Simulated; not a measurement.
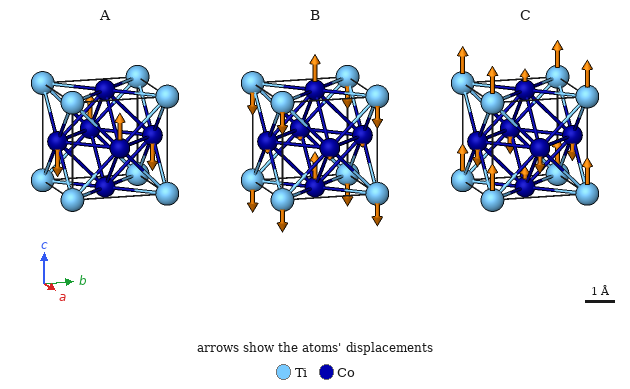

Modes of a crystal of TiCo₃ at 0.98 times its rest volume, space group Pm-3m (No. 221), at the zone centre (one member of each degenerate set). Displacements are drawn as orange arrows; their common scale and sign are arbitrary. Style: ball-and-stick. Shown: the cell of the calculation, slightly off an axis.

Computed with DFT LDA, scalar-relativistic, plane waves, PAW.

The frequencies depend somewhat on the k-mesh and the smearing.

Which are infrared-active and which Raman-active?

A is T₂u, silent by symmetry (neither infrared- nor Raman-active) (238 cm⁻¹). B is T₁u, infrared-active by symmetry (215 cm⁻¹). C is T₁u, infrared-active by symmetry (311 cm⁻¹). The crystal has a centre of inversion, so no mode is both. In a metal the free carriers screen the infrared response.

Timing: the LDA phonon run behind this took 2.4 min on 2 threads of Arm Neoverse V1, with a peak memory of 2.1 GiB. The host was shared, and the program was a development build.
